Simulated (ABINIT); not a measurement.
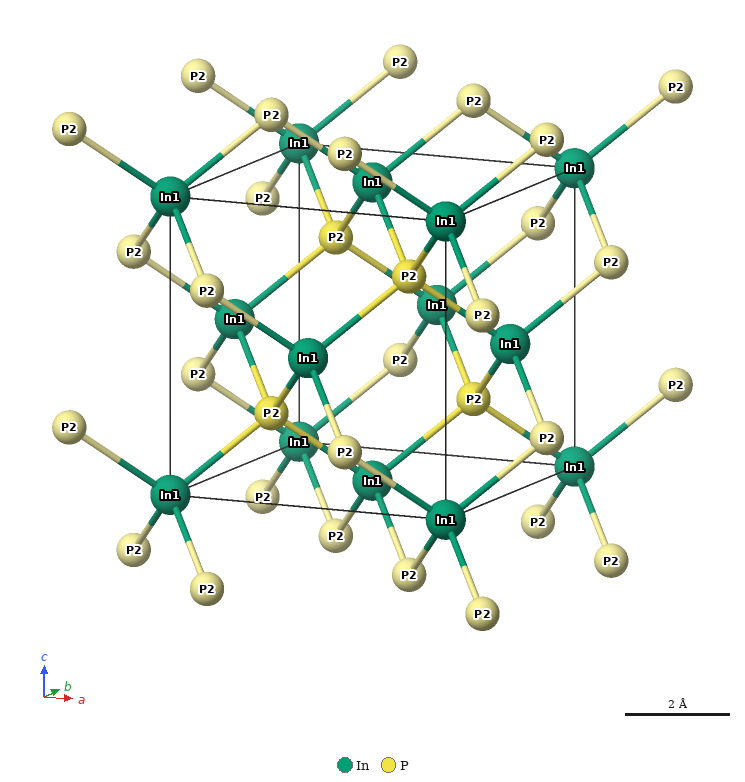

*The input geometry (ball-and-stick view of the cell 4 times as large as that of the calculation, set on its symmetry axes, seen at an oblique angle; neighbours outside the cell are drawn fainter; atoms are numbered from 1 in the order of the input).*

## Run report: InP, single-point calculation

The run: single-point calculation of InP (F-43m, 2 atoms in the cell). Method and program: Kohn-Sham DFT of a periodic cell, PBE-EpsX, SPMS NC PBE v1.0, no spin polarisation (ABINIT 10.8.3).

The structure derives from an entry of the Crystallography Open Database.

### The program's output
```
.Version 10.8.3 of ABINIT
 Symmetries : space group F-4 3 m (#216); Bravais cF (face-center cubic)
================================================================================
 Values of the parameters that define the memory need of the present run
     intxc =       0    ionmov =       0      iscf =       7    lmnmax =       6
     lnmax =       6     mgfft =      30  mpssoang =       3    mqgrid =    3001
     natom =       2  nloc_mem =       1    nspden =       1   nspinor =       1
    nsppol =       1      nsym =      24    n1xccc =    2501    ntypat =       2
    occopt =       1   xclevel =       2
       mpw =        1258          nfft =       27000          nkpt =          16
================================================================================
================================================================================

--------------------------------------------------------------------------------
------------- Echo of variables that govern the present computation ------------
--------------------------------------------------------------------------------
 -outvars: echo values of preprocessed input variables --------
            acell      7.8316918452E+00  7.8316918452E+00  7.8316918452E+00 Bohr
              amu      1.14820000E+02  3.09737620E+01
           diemac      6.00000000E+00
             ecut      1.80000000E+01 Hartree
           enunit           2
 fockdownsampling           2       2       2
   hyb_mixing          8.7200000000E-02
              ixc          41
         kptrlatt        6    0    0      0    6    0      0    0    6
          kptrlen      4.69901511E+01
            natom           2
            nband          11
          nbandhf           9
            ngfft          30      30      30
             nkpt          16
           nkpthf          27
            nstep          60
             nsym          24
           ntypat           2
        optforces           0
        optstress           0
           prtden           0
        prtebands           0
           prteig           0
            prtwf           0
            rprim      0.0000000000E+00  7.0710678120E-01  7.0710678120E-01
                       7.0710678120E-01  0.0000000000E+00  7.0710678120E-01
                       7.0710678120E-01  7.0710678120E-01  0.0000000000E+00
          spgroup         216
           toldfe      1.00000000E-07 Hartree
            typat      1  2
          usefock           1
           xangst      0.0000000000E+00  0.0000000000E+00  0.0000000000E+00
                       4.3957500000E+00  4.3957500000E+00  4.3957500000E+00
            xcart      0.0000000000E+00  0.0000000000E+00  0.0000000000E+00
                       8.3067636180E+00  8.3067636180E+00  8.3067636180E+00
             xred      0.0000000000E+00  0.0000000000E+00  0.0000000000E+00
                       7.5000000000E-01  7.5000000000E-01  7.5000000000E-01
            znucl       49.00000   15.00000

================================================================================

 chkinp: Checking input parameters for consistency.

================================================================================
== DATASET  1 ==================================================================

--- !DatasetInfo
iteration_state: {dtset: 1, }
dimensions: {natom: 2, nkpt: 16, mband: 11, nsppol: 1, nspinor: 1, nspden: 1, mpw: 1258, }
cutoff_energies: {ecut:  18.0, pawecutdg:  -1.0, }
electrons: {nelect:   1.80000000E+01, charge:   0.00000000E+00, occopt:   1.00000000E+00, tsmear:   1.00000000E-02, }
meta: {optdriver: 0, ionmov: 0, optcell: 0, iscf: 7, paral_kgb: 0, }
...

 Exchange-correlation functional for the present dataset will be:
  PBE0 with alpha=0.25

 Real(R)+Recip(G) space primitive vectors, cartesian coordinates (Bohr,Bohr^-1):
 R(1)=  0.0000000  5.5378424  5.5378424  G(1)= -0.0902879  0.0902879  0.0902879
 R(2)=  5.5378424  0.0000000  5.5378424  G(2)=  0.0902879 -0.0902879  0.0902879
 R(3)=  5.5378424  5.5378424  0.0000000  G(3)=  0.0902879  0.0902879 -0.0902879
 Unit cell volume ucvol=  3.3966576E+02 bohr^3
 Angles (23,13,12)=  6.00000000E+01  6.00000000E+01  6.00000000E+01 degrees

 getcut: wavevector=  0.0000  0.0000  0.0000  ngfft=  30  30  30
         ecut(hartree)=     18.000   => boxcut(ratio)=   2.00792

--- Pseudopotential description ------------------------------------------------
- pspini: atom type   1  psp file is ./49_In_13_2.5_3.1_pbe_n_v1.0.psp8
    8   11    2    4       600   0.00000      pspcod,pspxc,lmax,lloc,mmax,r2well
    5.99000000000000    5.00000000000000    0.00000000000000   rchrg,fchrg,qchrg
     nproj     2     2     2
     extension_switch     1

- pspini: atom type   2  psp file is ./15_P_5_1.8_1.9_pbe_n_v1.0.psp8
    8   11    2    4       600   0.00000      pspcod,pspxc,lmax,lloc,mmax,r2well
    5.99000000000000    5.00000000000000    0.00000000000000   rchrg,fchrg,qchrg
     nproj     2     2     2
     extension_switch     1

   7.79110456E+02                                ecore*ucvol(ha*bohr**3)
--------------------------------------------------------------------------------

================================================================================

--- !BeginCycle
iteration_state: {dtset: 1, }
solver: {iscf: 7, nstep: 60, nline: 4, wfoptalg: 0, }
tolerances: {toldfe: 1.00E-07, }
...

     iter   Etot(hartree)      deltaE(h)  residm     vres2
 ETOT  1  -67.416662497418    -6.742E+01 1.290E-01 5.278E+01
 ETOT  2  -68.272292287508    -8.556E-01 7.681E-04 8.594E+00
 ETOT  3  -68.279170120483    -6.878E-03 8.425E-04 2.124E-01
 ETOT  4  -68.279196619716    -2.650E-05 6.720E-04 2.551E-02
 ETOT  5  -68.279178328918     1.829E-05 3.696E-04 2.427E-03
 ETOT  6  -68.279182601193    -4.272E-06 2.722E-04 4.767E-04
 ETOT  7  -68.279182433256     1.679E-07 1.562E-04 1.232E-05
 ETOT  8  -68.279181607519     8.257E-07 7.759E-05 1.792E-06
 ETOT  9  -68.279181414132     1.934E-07 4.977E-05 1.023E-07
 ETOT 10  -68.279181442084    -2.795E-08 2.040E-05 1.666E-08
 ETOT 11  -68.279181457846    -1.576E-08 1.295E-05 1.053E-11

 At SCF step   11, etot is converged :
  for the second time, diff in etot=  1.576E-08 < toldfe=  1.000E-07

--- !ResultsGS
iteration_state: {dtset: 1, }
comment   : Summary of ground state results
lattice_vectors:
- [  0.0000000,   5.5378424,   5.5378424, ]
- [  5.5378424,   0.0000000,   5.5378424, ]
- [  5.5378424,   5.5378424,   0.0000000, ]
lattice_lengths: [   7.83169,    7.83169,    7.83169, ]
lattice_angles: [ 60.000,  60.000,  60.000, ] # degrees, (23, 13, 12)
lattice_volume:   3.3966576E+02
convergence: {deltae: -1.576E-08, res2:  1.053E-11, residm:  1.295E-05, diffor:  0.000E+00, }
etotal    :  -6.82791815E+01
entropy   :   0.00000000E+00
fermie    :   1.40480123E-01
cartesian_stress_tensor: null
pressure_GPa: null
xred      :
- [  0.0000E+00,   0.0000E+00,   0.0000E+00, In]
- [  7.5000E-01,   7.5000E-01,   7.5000E-01,  P]
cartesian_forces: null
force_length_stats: {min: null, max: null, mean: null, }
...

 Integrated electronic density in atomic spheres:
 ------------------------------------------------
 Atom  Sphere_radius  Integrated_density
    1        2.00000          9.87521254
    2        2.00000          2.80286772
================================================================================

 ----iterations are completed or convergence reached----

 Mean square residual over all n,k,spin=   80.186E-09; max=  12.946E-06
 reduced coordinates (array xred) for    2 atoms
       0.000000000000      0.000000000000      0.000000000000
       0.750000000000      0.750000000000      0.750000000000

 cartesian coordinates (angstrom) at end:
    1      0.00000000000000     0.00000000000000     0.00000000000000
    2      4.39575000004719     4.39575000004719     4.39575000004719
 length scales=  7.831691845232  7.831691845232  7.831691845232 bohr
              =  4.144352844500  4.144352844500  4.144352844500 angstroms
 Fermi (or HOMO) energy (hartree) =   0.14048   Average Vxc (hartree)=  -0.32437
 Eigenvalues (hartree) for nkpt=  16  k points:
 kpt#   1, nband= 11, wtk=  0.00463, kpt=  0.0000  0.0000  0.0000 (reduced coord)
  -0.39067   -0.39067   -0.39067   -0.38454   -0.38454   -0.29872    0.14048    0.14048
   0.14048    0.18576    0.30906
 prteigrs : prtvol=0 or 1, do not print more k-points.

 Fermi (or HOMO) energy (eV) =   3.82266   Average Vxc (eV)=  -8.82662
 Eigenvalues (   eV  ) for nkpt=  16  k points:
 kpt#   1, nband= 11, wtk=  0.00463, kpt=  0.0000  0.0000  0.0000 (reduced coord)
 -10.63054  -10.63054  -10.63054  -10.46386  -10.46386   -8.12854    3.82266    3.82266
   3.82266    5.05489    8.40986
 prteigrs : prtvol=0 or 1, do not print more k-points.

--- !EnergyTerms
iteration_state     : {dtset: 1, }
comment             : Components of total free energy in Hartree
kinetic             :  3.58498999425868E+01
hartree             :  1.53056128947570E+01
xc                  : -1.88003248724916E+01
Ewald energy        : -4.48602020672642E+01
psp_core            :  2.29375621168598E+00
local_psp           : -4.54803272020007E+01
non_local_psp+x     : -1.25875963651195E+01
total_energy        : -6.82791814578462E+01
...

--- !EnergyTermsDC
iteration_state     : {dtset: 1, }
comment             : '"Double-counting" decomposition of free energy'
band_energy         : -4.15805993864175E+00
Ewald energy        : -4.48602020672642E+01
psp_core            :  2.29375621168598E+00
xc_dc               : -2.15546757112147E+01
total_energy_dc     : -6.82791815054347E+01
...

== END DATASET(S) ==============================================================
================================================================================

 -outvars: echo values of variables after computation  --------
            acell      7.8316918452E+00  7.8316918452E+00  7.8316918452E+00 Bohr
           etotal     -6.8279181458E+01
            fcart      9.9999999999E+99  9.9999999999E+99  9.9999999999E+99
                       9.9999999999E+99  9.9999999999E+99  9.9999999999E+99
            rprim      0.0000000000E+00  7.0710678120E-01  7.0710678120E-01
                       7.0710678120E-01  0.0000000000E+00  7.0710678120E-01
                       7.0710678120E-01  7.0710678120E-01  0.0000000000E+00
           strten      9.9999999999E+99  9.9999999999E+99  9.9999999999E+99
                       9.9999999999E+99  9.9999999999E+99  9.9999999999E+99
           xangst      0.0000000000E+00  0.0000000000E+00  0.0000000000E+00
                       4.3957500000E+00  4.3957500000E+00  4.3957500000E+00
             xred      0.0000000000E+00  0.0000000000E+00  0.0000000000E+00
                       7.5000000000E-01  7.5000000000E-01  7.5000000000E-01
 Calculation completed.
```

The run was set up as follows.

### The input
```
# Pseudopotentials
pp_dirpath "./"
pseudos "49_In_13_2.5_3.1_pbe_n_v1.0.psp8, 15_P_5_1.8_1.9_pbe_n_v1.0.psp8"

# Structure
acell 4.1443528445 4.1443528445 4.1443528445 Angstrom
rprim
     0.0000000000     0.7071067812     0.7071067812
     0.7071067812     0.0000000000     0.7071067812
     0.7071067812     0.7071067812     0.0000000000
ntypat 2
znucl 49 15
natom 2
typat 1 2
xred
     0.0000000000     0.0000000000     0.0000000000
     0.7500000000     0.7500000000     0.7500000000

# Plane-wave basis
ecut 18.0

# k points
kptopt 1
ngkpt 6 6 6
nshiftk 1
shiftk 0.0 0.0 0.0

# Exchange and correlation
ixc 41
hyb_mixing 0.0872
fockdownsampling 2 2 2

# Bands and occupations
nband 11
occopt 1

# SCF cycle
nstep 60
diemac 6.0
toldfe 1.0e-7

# Output
iomode 3
prtwf 0
prtden 0
prteig 0
prtebands 0
enunit 2
```

Run as:
```bash
mpirun --bind-to none -np 4 abinit run.abi > log 2>&1
```

### Summary

- outcome: converged
- space group (tolerance 0.01 Å): F-43m (216)
- electrons treated: 18
- free energy: −1857.9712 eV
- Fermi energy: 3.823 eV
- gap on the k-point mesh: 1.23 eV
- hardware: 4 threads of Arm Neoverse V1, 24 GiB of memory available, shared host
- wall time: 3.1 min (CPU time 13 min)
- peak memory: 0.28 GiB

Points of doubt noted for this run: coarse exchange mesh; cutoff too low for stress.
